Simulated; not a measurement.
Si₂₈C₂₇ (cell charge +1, with a compensating background) (cell with a defect)

Si₂₈C₂₇ (cell charge +1, with a compensating background) (cell with a defect), 55 atoms, a = 8.19 Å, b = 8.19 Å, c = 10.13 Å, α = 90.00°, β = 90.00°, γ = 120.00°.

Spin-polarised.

Level of theory: DFT PBE, scalar-relativistic, plane waves, PAW.

The density is the valence pseudo-density of a PAW calculation; it isn't the true density close to the nuclei.

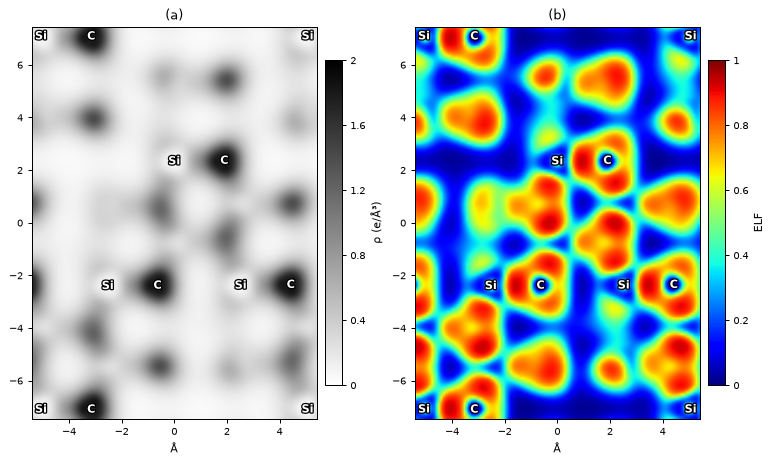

Figure 1. (a) valence charge density (pseudo); (b) electron localisation function on the (110) plane of the calculation cell.

What does the map show?

Answer.
- Atoms in the plane: Si and C.
- Atoms just off the plane (Si, 0.6 Å away and C, 0.6 Å away) can leave unmarked features too.
- Si–C (1.89 Å): ρ is about 0.88 e/Å³ halfway; the ELF peaks at about 0.95 between the atoms; a covalent bond.
- Si–C (1.91 Å): the density is about 0.86 e/Å³ at the midpoint; the ELF peaks at about 0.95 between the atoms: a shared electron pair.
- Between the atoms the lowest density in this plane is 0.04 e/Å³.

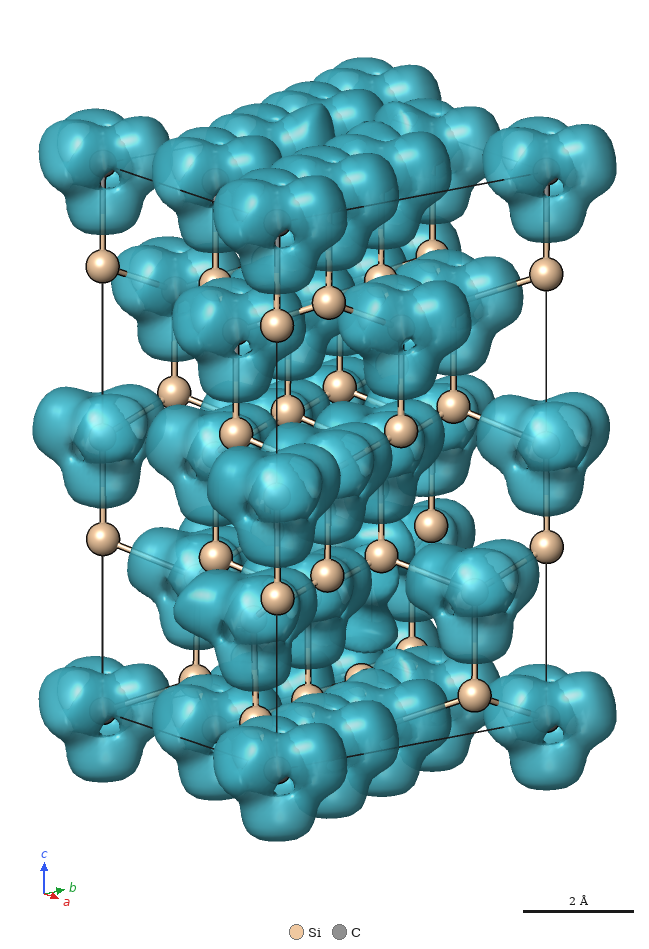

Figure 2. Isosurface of the ELF at 0.7 (cyan), seen slightly off an axis. Only the valence region is drawn (cores and ρ < 0.01 e/Å³ removed). Sticks mark near contacts.

Describe the localisation domains.

Answer. At this value the surface marks out 27 regions on C in which the atom's valence shell and bonds are merged and two pockets between the atoms, centred on no nucleus (multi-centre or interstitial), counted in one cell of 55 atoms. Any copies at cell faces, edges or corners count once. Along the contacts the grid gives the following. Si–C (1.86 Å): the ELF peaks at about 0.90 between the atoms; a shared electron pair. Si–C (1.90 Å): the ELF peaks at about 0.95 between the atoms: a shared electron pair.

Does the calculation make it a metal, or give it a gap?

Answer. It is gapped, with a Kohn–Sham gap of 0.27 eV on the k-point mesh (the band edges may lie off the mesh, which would make the gap smaller).

A run of the PBE relaxation behind this (55 atoms in its input) took 2.6 min of wall time on 8 threads of AMD EPYC 7R43 (Zen 3), with a peak memory of 4.4 GiB. Launch command: `dft run input.yaml --threads 8 --pin off --max-ram 22528MiB --backend cpu --events-out ev --progress --plain --runs-dir out`. The host was shared with other jobs. The program was a development build.
